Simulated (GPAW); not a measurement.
# Gd2O3 (P-3m1) in GPAW: band structure with PBE

Aim: the band structure of Gd2O3 with PBE.

All numbers are computed with GPAW 26.7.0; they aren't measurements. Logs are shortened: lines on timing, memory, paths and dates and some standing lists are left out, and cuts for length are marked. The log counts tension as positive stress, the text compression.

## Step 1: The crystal as given

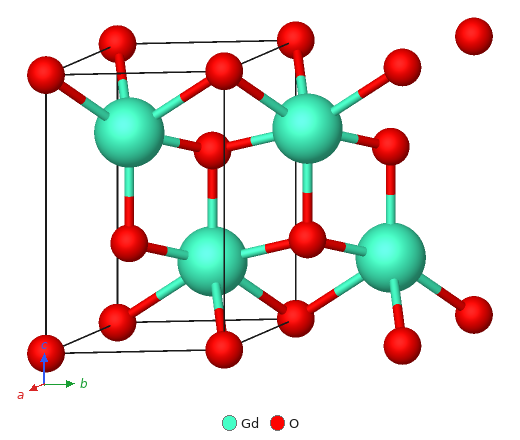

The structure, seen slightly off an axis (gadolinium teal, oxygen red).

The cell comes from a database or a generator and needn't be the stable form of this composition.

## Step 2: Band structure, PBE, collinear spin, ferromagnetic start

File run.py:

```python
from ase import Atoms
from ase.dft.bandgap import bandgap
from ase.io import write
from ase.units import GPa
from gpaw import GPAW, PW

atoms = Atoms(['Gd', 'Gd', 'O', 'O', 'O'],
              cell=[[3.7285259174, 0.0, 0.0],
                    [-1.8642629587, 3.2289981632, 0.0],
                    [0.0, 0.0, 5.89412876]],
              scaled_positions=[[0.3333333333, 0.6666666667, 0.24787675],
                                [0.6666666667, 0.3333333333, 0.75212325],
                                [0.3333333333, 0.6666666667, 0.64568913],
                                [0.6666666667, 0.3333333333, 0.35431087],
                                [0.0, 0.0, 0.0]],
              pbc=True)
atoms.set_initial_magnetic_moments([7.0, 7.0, 0.0, 0.0, 0.0])

calc = GPAW(mode=PW(800),
            xc='PBE',
            kpts={'size': (6, 6, 3), 'gamma': True},
            occupations={'name': 'fermi-dirac', 'width': 0.05},
            nbands=51,
            convergence={'density': 1e-05, 'energy': 1e-05},
            maxiter=150,
            txt='gpaw.txt')
atoms.calc = calc
energy = atoms.get_potential_energy()
forces = atoms.get_forces()
stress = atoms.get_stress()
calc.write('gs.gpw')
write('result.traj', atoms)
print(f'Energy: {energy:.6f} eV')
print('Forces (eV/A):')
print(forces.round(4))
print('Stress (GPa):', (stress / GPa).round(3))
print('Moments:', calc.get_magnetic_moments().round(3))
print('Fermi level:', round(calc.get_fermi_level(), 4), 'eV')
print(f'Gap: {bandgap(calc)[0]:.4f} eV, direct: {bandgap(calc, direct=True)[0]:.4f} eV')

path = atoms.cell.bandpath('GMKGALHA,LM,KH', npoints=60, eps=1e-4)
bs_calc = calc.fixed_density(kpts=path, symmetry='off', nbands=72,
                             convergence={'bands': 'CBM+6.0', 'eigenstates': 1e-6}, txt='bands.txt')
bs = bs_calc.band_structure()
bs.write('bs.json')
print(f'Gap on the path: {bandgap(bs_calc)[0]:.4f} eV')
```

Potentials or basis: GPAW PAW data sets (gpaw-data 1.2.1), pw.

The run is started by

```bash
OMP_NUM_THREADS=1 python run.py
```

gpaw.txt:

```text
__  _  _
 | _ |_)|_||  |
 |__||  | ||/\| - 26.7.0

Input parameters:
  mode=PW(ecut=800.0),
  convergence={'density': 1e-05, 'energy': 1e-05},
  kpts=MonkhorstPack(size=(6, 6, 3), gamma=True),
  maxiter=150,
  nbands=51,
  occupations=Occupations(name='fermi-dirac', width=0.05),
  xc=XC(name='PBE')

Diagonalizing LCAO Hamiltonian
Converting LCAO to pw mode

        O   Gd

        Gd  O

       O

Atoms  # Å, Bohr magnetons
|   | symbol |         x |        y |        z |    initial magnetic moments |
|---|--------|-----------|----------|----------|-----------------------------|
| 0 |     Gd | -0.000000 | 2.152665 | 1.461017 | ( 0.0000,  0.0000,  7.0000) |
| 1 |     Gd |  1.864263 | 1.076333 | 4.433111 | ( 0.0000,  0.0000,  7.0000) |
| 2 |      O | -0.000000 | 2.152665 | 3.805775 | ( 0.0000,  0.0000,  0.0000) |
| 3 |      O |  1.864263 | 1.076333 | 2.088354 | ( 0.0000,  0.0000,  0.0000) |
| 4 |      O |  0.000000 | 0.000000 | 0.000000 | ( 0.0000,  0.0000,  0.0000) |

Unit cell  # Å
| periodic |         x |        y |        z |  lengths |     angles |
|----------|-----------|----------|----------|----------|------------|
|      yes |  3.728526 | 0.000000 | 0.000000 | 3.728526 |  90.000000 |
|      yes | -1.864263 | 3.228998 | 0.000000 | 3.728526 |  90.000000 |
|      yes |  0.000000 | 0.000000 | 5.894129 | 5.894129 | 120.000000 |

Number of symmetries: 12
Symmetry operations  # r_c * U_cc + t_c -> r_c
|    | kind |            matrix            |
|----|------|------------------------------|
|  0 |  σ   |  1, 1, 0,  0,-1, 0,  0, 0, 1 |
|  1 |  S6  |  1, 1, 0, -1, 0, 0,  0, 0,-1 |
|  2 |  E   |  1, 0, 0,  0, 1, 0,  0, 0, 1 |
|  3 |  C2  |  1, 0, 0, -1,-1, 0,  0, 0,-1 |
|  4 |  C2  |  0, 1, 0,  1, 0, 0,  0, 0,-1 |
|  5 |  C3  |  0, 1, 0, -1,-1, 0,  0, 0, 1 |
|  6 |  S6  |  0,-1, 0,  1, 1, 0,  0, 0,-1 |
|  7 |  σ   |  0,-1, 0, -1, 0, 0,  0, 0, 1 |
|  8 |  σ   | -1, 0, 0,  1, 1, 0,  0, 0, 1 |
|  9 |  i   | -1, 0, 0,  0,-1, 0,  0, 0,-1 |
| 10 |  C3  | -1,-1, 0,  1, 0, 0,  0, 0, 1 |
| 11 |  C2  | -1,-1, 0,  0, 1, 0,  0, 0,-1 |

BZ-sampling:
  Number of BZ points: 108
  Number of IBZ points: 17

  Monkhorst-Pack size: [6, 6, 3]
  Monkhorst-Pack shift: [0.08333333333333333, 0.08333333333333333, 0.0]

K-points  # in reciprocal-cell coordinates
|     |                                coordinates |     weight |
|-----|--------------------------------------------|------------|
|   0 | (  0.00000000,   0.00000000,   0.00000000) | 0.00925926 |
|   1 | (  0.00000000,   0.00000000,   0.33333333) | 0.01851852 |
|   2 | (  0.16666667,   0.00000000,  -0.33333333) | 0.05555556 |
|   3 | (  0.16666667,   0.00000000,   0.00000000) | 0.05555556 |
|   4 | (  0.16666667,   0.00000000,   0.33333333) | 0.05555556 |
|   5 | (  0.33333333,  -0.16666667,   0.00000000) | 0.05555556 |
|   6 | (  0.33333333,  -0.16666667,   0.33333333) | 0.11111111 |
|   7 | (  0.33333333,   0.00000000,  -0.33333333) | 0.05555556 |
|   8 | (  0.33333333,   0.00000000,   0.00000000) | 0.05555556 |
|   9 | (  0.33333333,   0.00000000,   0.33333333) | 0.05555556 |
| ... |                                            |            |
|  16 | (  0.50000000,   0.50000000,   0.33333333) | 0.05555556 |

Plane wave coefficients: 3675
Cutoff: 800.0 eV

Spin-components: 2 (collinear spins)
Bands:           51
Projectors:      31
Spin-degeneracy: 1
Datatype:        complex128

Parallelization:
  kpt:    1
  domain: 1
  band:   1

Density:
  Valence electrons: 54.0
  Components: 2
  Grid points: [25 25 40]
  Charge: 0.0  # |e|

Potential:
  Grid points: [25 25 40]

species:
  Gd:
    name:    Gadolinium
    Z:       64.0
    valence: 18
    core:    46
    charge:  0.0  # [|e|]
    compensation charges:
      type: gauss
      rc: 0.35  # [Å]
      lmax: 2
    cutoffs:
      filter: 1.17  # [Å]
      core: 1.83  # [Å]
    projectors
    | kind |    occ | energy [eV] | rcut [Å] |
    |------|--------|-------------|----------|
    |   5s |  2.000 |     -49.740 |    1.164 |
    |   6s |  2.000 |      -4.126 |    1.164 |
    |   5p |  6.000 |     -27.264 |    1.164 |
    |   6p |  0.000 |      -1.333 |    1.164 |
    |   5d |  1.000 |      -2.532 |    1.164 |
    |   4f |  7.000 |      -8.689 |    1.164 |
    |    d |        |      24.679 |    1.164 |
    |    f |        |      18.522 |    1.164 |

    Using partial waves for Gd as LCAO basis

  O:
    name:    Oxygen
    Z:       8.0
    valence: 6
    core:    2
    charge:  0.0  # [|e|]
    compensation charges:
      type: gauss
      rc: 0.21  # [Å]
      lmax: 2
    cutoffs:
      filter: 1.17  # [Å]
      core: 0.83  # [Å]
    projectors
    | kind |    occ | energy [eV] | rcut [Å] |
    |------|--------|-------------|----------|
    |   2s |  2.000 |     -23.961 |    0.688 |
    |   2p |  4.000 |      -9.029 |    0.598 |
    |    s |        |       3.251 |    0.688 |
    |    p |        |      18.182 |    0.598 |
    |    d |        |       0.000 |    0.619 |

    Using partial waves for O as LCAO basis

Reference energy: -619525.704754  # eV

eigensolver:
  PPCG
  Converge bands: occupied
  niter=2

density mixing:
  MSR1-Mixer
  Pratt-step length: 0.05
  Maximum mixing coefficient: 0.75
  Old densities: 10
  SVD Regularization: 0.005
  Good broyden scale: 1.0
  Trust region scale: 1.0
  Backstep threshold: 4.0
  History deletion threshold: 6.0
  Fourier metric: weight=20.0, sigma=0.015

occupation numbers:
  Fermi-Dirac:
    width: 0.0500  # eV

poisson solver:
  ecut: 6400.0  # eV

xc functional:
  name: PBE with 2 nearest neighbor stencil

convergence criteria:
- Maximum integral of absolute [dens]ity change: 1e-05 electrons / valence electron
- Maximum [total energy] change in last 3 cyles: 1e-05 eV / valence electron
- Maximum integral of absolute [eigenst]ate change: 4e-08 eV^2 / valence electron
maximum number of iterations: 150

SCF iterations
|iter     | |      energy | eigst |  dens |  magmom |
|---------|-|-------------|-------|-------|---------|
|iter:   1| |  -82.386244 | +0.72 |       | +13.9917|
|iter:   2| |  -68.202101 | -0.46 | -0.52 | +13.7887|
|iter:   3| |  -64.079105 | -1.00 | -0.91 | +13.8346|
|iter:   4| |  -60.314776 | -0.68 | -0.98 | +13.9152|
|iter:   5| |  -60.020655 | -1.48 | -1.17 | +13.9519|
|iter:   6| |  -60.011049 | -1.83 | -1.25 | +13.9652|
|iter:   7| |  -60.097284 | -2.16 | -1.46 | +13.9775|
|iter:   8| |  -60.095081 | -3.86 | -1.75 | +13.9538|
|iter:   9| |  -60.080030 | -3.68 | -1.89 | +13.9221|
|iter:  10| |  -60.071035 | -3.87 | -2.11 | +13.9138|
|iter:  11| |  -60.068301 | -4.44 | -2.32 | +13.9264|
|iter:  12| |  -60.063131 | -3.52 | -2.44 | +13.9498|
|iter:  13| |  -60.063491 | -4.58 | -2.68 | +13.9924|
|iter:  14| |  -60.063546c| -5.42 | -3.17 | +13.9998|
|iter:  15| |  -60.063553c| -6.36 | -3.64 | +14.0009|
|iter:  16| |  -60.063556c| -6.56 | -3.94 | +14.0005|
|iter:  17| |  -60.063556c| -7.11 | -4.44 | +14.0001|
|iter:  18| |  -60.063556c| -7.69c| -4.81 | +14.0000|
|iter:  19| |  -60.063556c| -8.45c| -5.48c| +14.0000|

Converged in 19 steps
Energy contributions relative to reference atoms: (reference = -619525.704754)

Energy contributions:
  Kinetic:         113.416327
  Coulomb:        -108.256635
  Zero:             -0.636172
  External:          0.000000
  Xc:              -64.587075
  Entropy:          -0.000000
  Spinorbit:         0.000000
  ----------------------------
  Free energy:     -60.063556
  Extrapolated:    -60.063556

dipole moment: (-5.237253, -9.071189, -16.558310)  # |e|*Ang

Total magnetic moment: (0.000000, 0.000000, 13.999996)

Local magnetic moments
|        x |        y |        z |
|----------|----------|----------|
| 0.000000 | 0.000000 | 6.839297 |  # Gd   0
| 0.000000 | 0.000000 | 6.839297 |  # Gd   1
| 0.000000 | 0.000000 | 0.002570 |  # O    2
| 0.000000 | 0.000000 | 0.002570 |  # O    3
| 0.000000 | 0.000000 | 0.003180 |  # O    4

Fermi level: 9.563
Eigenvalues  # (at kpt = [0.000, 0.000, 0.000])
| band index |      eig [eV] | occ [0-1] |      eig [eV] | occ [0-1] |
|------------|---------------|-----------|---------------|-----------|
|          0 |       -34.443 |     1.000 |       -31.389 |     1.000 |
|        ... |               |           |               |           |
|         19 |         6.060 |     1.000 |         7.746 |     1.000 |
|         20 |         6.302 |     1.000 |        11.252 |     0.000 |
|         21 |         6.302 |     1.000 |        11.446 |     0.000 |
|         22 |         6.309 |     1.000 |        11.446 |     0.000 |
|         23 |         6.414 |     1.000 |        11.590 |     0.000 |
|         24 |         6.419 |     1.000 |        11.590 |     0.000 |
[... 8 lines left out ...]
|         33 |         8.225 |     1.000 |        11.885 |     0.000 |
|         34 |        12.246 |     0.000 |        12.784 |     0.000 |
|        ... |               |           |               |           |
|         50 |        25.887 |     0.000 |        26.480 |     0.000 |

Gap: 3.028 eV
Transition (v -> c):
  (s=0, k=0, n=33, [0.00, 0.00, 0.00]) -> (s=1, k=0, n=20, [0.00, 0.00, 0.00])
No difference between direct/indirect transitions

Forces  # eV/Ang
|        x |        y |        z |
|----------|----------|----------|
| -0.00000 |  0.00000 | -0.04674 |  # Gd   0
|  0.00000 |  0.00000 |  0.04674 |  # Gd   1
| -0.00000 | -0.00000 |  0.00227 |  # O    2
|  0.00000 |  0.00000 | -0.00227 |  # O    3
| -0.00000 |  0.00000 |  0.00000 |  # O    4

Stress tensor  # eV/Ang^3
|         x |         y |         z |
|-----------|-----------|-----------|
| -0.017051 |  0.000000 |  0.000000 |
|  0.000000 | -0.017051 | -0.000000 |
|  0.000000 | -0.000000 | -0.017762 |

# Writing to gs.gpw (mode='')
```

It took 7.5 min on 1 thread of Intel Xeon at 2.70GHz, shared host; peak memory 0.99 GiB.

What came out:

| Quantity | Value |
| --- | --- |
| Free energy | -60.0636 eV |
| Pressure | 2.8 GPa |
| Largest force | 0.047 eV/Å |
| Band gap on the k mesh | 3.03 eV, direct |
| Band gap along the path | 3.03 eV, direct |
| Net moment | 14.00 μB per cell |
| Site moments | Gd +6.84; O +0.00 μB |

Forces in eV/Å, atoms in the order of the input:
```
Gd   0.000  0.000 -0.047
Gd   0.000  0.000  0.047
O    0.000  0.000  0.002
O    0.000  0.000 -0.002
O    0.000  0.000  0.000
```

Stress tensor (GPa, compression positive):
```
2.73 0.00 0.00
0.00 2.73 0.00
0.00 0.00 2.85
```

Levels at the corners of the path, in eV from the valence-band top:
Spin up:
```csv
point,band 32,band 33,band 34,band 35,band 36,band 37
Γ,-0.30,-0.30,0.00,4.02,4.57,4.57
M,-0.70,-0.70,-0.27,3.98,5.52,5.84
K,-0.66,-0.64,-0.64,3.73,5.41,5.41
Γ,-0.30,-0.30,0.00,4.02,4.57,4.57
A,-0.63,-0.29,-0.29,5.17,5.19,5.19
L,-0.67,-0.61,-0.43,5.08,5.10,6.53
H,-0.66,-0.65,-0.65,4.55,4.99,6.36
A,-0.63,-0.29,-0.29,5.17,5.19,5.19
L,-0.67,-0.61,-0.43,5.08,5.10,6.53
M,-0.70,-0.70,-0.27,3.98,5.52,5.84
K,-0.66,-0.64,-0.64,3.73,5.41,5.41
H,-0.66,-0.65,-0.65,4.55,4.99,6.36
```
Spin down:
| point | band 17 | band 18 | band 19 | band 20 | band 21 | band 22 | band 23 | band 24 |
| --- | --- | --- | --- | --- | --- | --- | --- | --- |
| Γ | -2.47 | -0.90 | -0.90 | -0.48 | 3.03 | 3.22 | 3.22 | 3.37 |
| M | -1.31 | -1.28 | -1.19 | -0.82 | 3.06 | 3.13 | 3.22 | 3.29 |
| K | -1.48 | -1.32 | -1.32 | -0.79 | 3.10 | 3.14 | 3.23 | 3.23 |
| Γ | -2.47 | -0.90 | -0.90 | -0.48 | 3.03 | 3.22 | 3.22 | 3.37 |
| A | -1.59 | -1.43 | -0.89 | -0.89 | 3.07 | 3.24 | 3.24 | 3.31 |
| L | -1.67 | -1.25 | -1.07 | -0.63 | 3.11 | 3.15 | 3.19 | 3.28 |
| H | -1.50 | -1.00 | -1.00 | -0.82 | 3.13 | 3.20 | 3.20 | 3.25 |
| A | -1.59 | -1.43 | -0.89 | -0.89 | 3.07 | 3.24 | 3.24 | 3.31 |
| L | -1.67 | -1.25 | -1.07 | -0.63 | 3.11 | 3.15 | 3.19 | 3.28 |
| M | -1.31 | -1.28 | -1.19 | -0.82 | 3.06 | 3.13 | 3.22 | 3.29 |
| K | -1.48 | -1.32 | -1.32 | -0.79 | 3.10 | 3.14 | 3.23 | 3.23 |
| H | -1.50 | -1.00 | -1.00 | -0.82 | 3.13 | 3.20 | 3.20 | 3.25 |

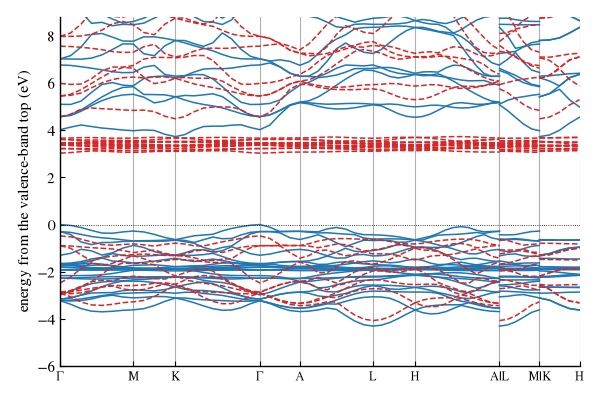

Bands along the path; spin up solid blue, spin down dashed red. Deeper bands lie below the picture.

Caveat: one-centre terms of the f shell are cut off; spin-orbit coupling is left out, which moves the levels of the heavy elements; without U or exact exchange the place of the open f shell is unreliable, which can spoil levels, moments and volumes. The state reached can hang on the start; a lower one may exist.
